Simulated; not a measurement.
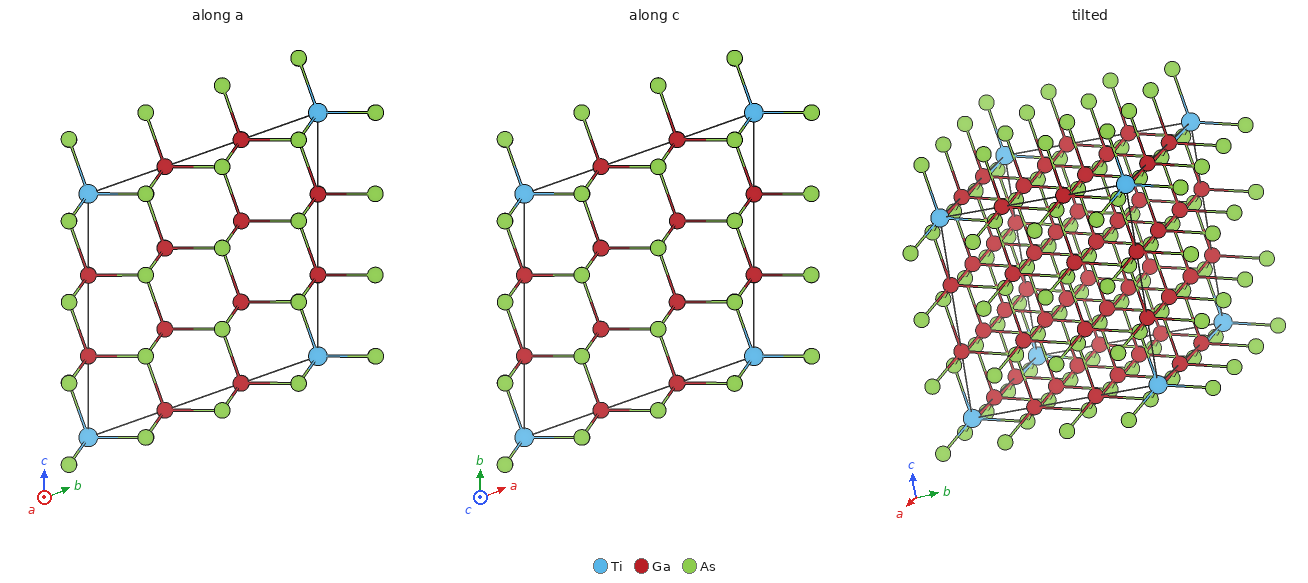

Crystal structure, ball-and-stick style, seen along the a axis, along the c axis and slightly off an axis. Lines trace the edges of the simulation cell. A few atoms beyond the faces are included.

Treated as bonds: As–Ga up to 3.05 Å, As–Ti up to 3.08 Å (cut-off distances).

The composition is TiGa26As27.

Give the coordination environment of Ti.

Answer. Each Ti has four As in a tetrahedral arrangement.

Give the coordination environment of Ga.

Answer. Each Ga has four As in a tetrahedral arrangement.

What is the topology of the bonding, in broad terms?

Answer. The bonds build a three-dimensional framework.

Provenance: a structure listed in the Materials Project, repeated into a supercell with a point defect put in. The atoms were relaxed in a fixed cell with the program, DFT LDA, scalar-relativistic, plane waves, PAW.

Run time: the LDA relaxation behind this (54 atoms in its input) took 8.3 min of wall time on 8 threads of Intel Xeon 6975P-C (Granite Rapids), with a peak memory of 15 GiB. The host was shared, and the program was a development build.
